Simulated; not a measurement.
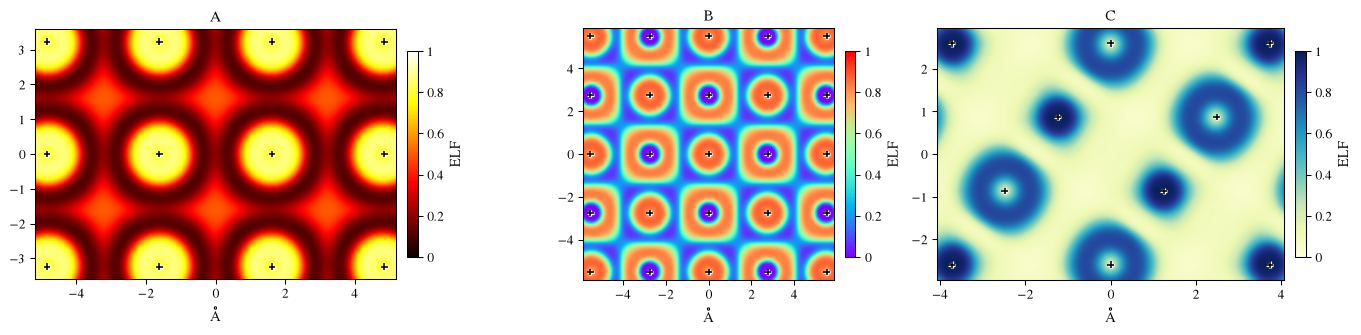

The electron localisation function of 3 systems, each on a plane through atoms (crosses mark nuclei in the plane).

All numbers below come from DFT, PBE, PAW with the program's default frozen-core files, scalar-relativistic.

System 1: CoO, the (110) plane of the conventional cell. Space group R-3m; changed on purpose from its base cell (equal xy, yz and zx shear strains of +1 %, PAW files); spin-polarised.

System 2: Lu, the (001) plane of the conventional cell. Space group Pm-3m; computed without spin polarisation.

System 3: LuP, the (001) plane of the conventional cell. Space group Fm-3m.

```
Lu P
1.0
     5.52494    0.00000    0.00000
     0.00000    5.52494    0.00000
     0.00000    0.00000    5.52494
Lu P
4 4
Direct
  0.00000 0.00000 0.00000
  0.50000 0.50000 0.00000
  0.50000 0.00000 0.50000
  0.00000 0.50000 0.50000
  0.50000 0.00000 0.00000
  0.00000 0.50000 0.00000
  0.00000 0.00000 0.50000
  0.50000 0.50000 0.50000
```

Match each panel to its system.

Answer. Panel A is system 2, Lu: the plane holds Lu. Lu–Lu (3.23 Å): the ELF is about 0.20 at the midpoint (no localised pair shows between them). Panel B is system 3, LuP: the plane holds Lu and P. Lu–P (2.76 Å): the ELF peaks at about 0.85 in the valence shell of P, 0.9 Å from its nucleus, and is about 0.35 at the midpoint. Panel C is system 1, CoO: the plane holds Co and O. Co–O (2.13 Å): the ELF peaks at about 0.80 in the valence shell of O, 0.6 Å from its nucleus, and is about 0.15 at the midpoint; no localised pair shows between them.

Timing: 3 timed runs behind this took 3.7 to 22 s of wall time each, on one thread of AMD EPYC 9R14 (Zen 4), where recorded. Launch command of the longest: `dft run input.yaml --threads 1 --pin off --max-ram 3072MiB --backend cpu --events-out ev --progress --plain --runs-dir out`. Some hosts were shared, so the times are rough. The program was a development build.
